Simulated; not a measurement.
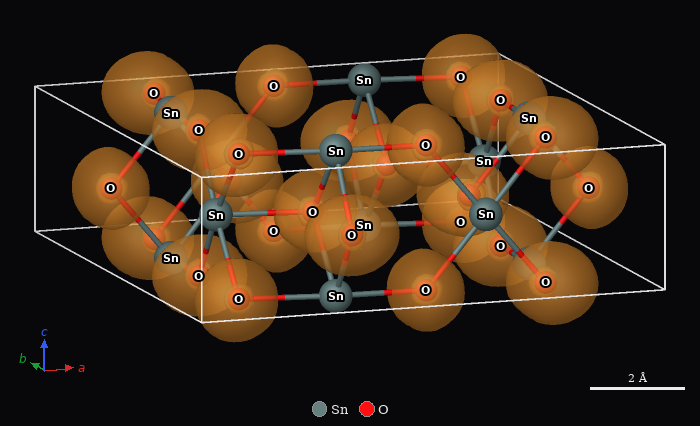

*SnO2. Isosurface of the ELF at 0.65 (orange), seen slightly off an axis. Only the valence region is drawn (cores and ρ < 0.01 e/Å³ removed). Sticks mark near contacts.*

Space group I4/m; a cell that goes back to a database of computed crystals (as listed there, or changed since), not necessarily the ambient phase.

Level of theory: Kohn-Sham DFT of a periodic cell, RPBE with D3(BJ), built-in PAW.

> Describe the localisation domains.

The ELF exceeds this value in 16 regions wrapped around O (the valence shell of each), counted in one cell of 24 atoms. Any copies at cell faces, edges or corners count once.

Values along some short contacts:
Sn–O (2.03 Å): the ELF peaks at about 0.80 in the valence shell of O, 0.6 Å from its nucleus, and is about 0.25 at the midpoint; no localised pair shows between them. Sn–O (2.09 Å): the ELF peaks at about 0.80 in the valence shell of O, 0.6 Å from its nucleus, and is about 0.25 at the midpoint: no shared electron pair shows on this line.

The RPBE+D3(BJ) cell relaxation behind this (12 atoms in its input) took 4.1 min (wall time) on 4 threads of Arm Neoverse V1, with a peak memory of 1.2 GiB. Launch command: `dft run input.yaml --threads 4 --pin off --max-ram 11264MiB --backend cpu --events-out ev --progress --plain --runs-dir out`. The host was shared, and the program was a development build.
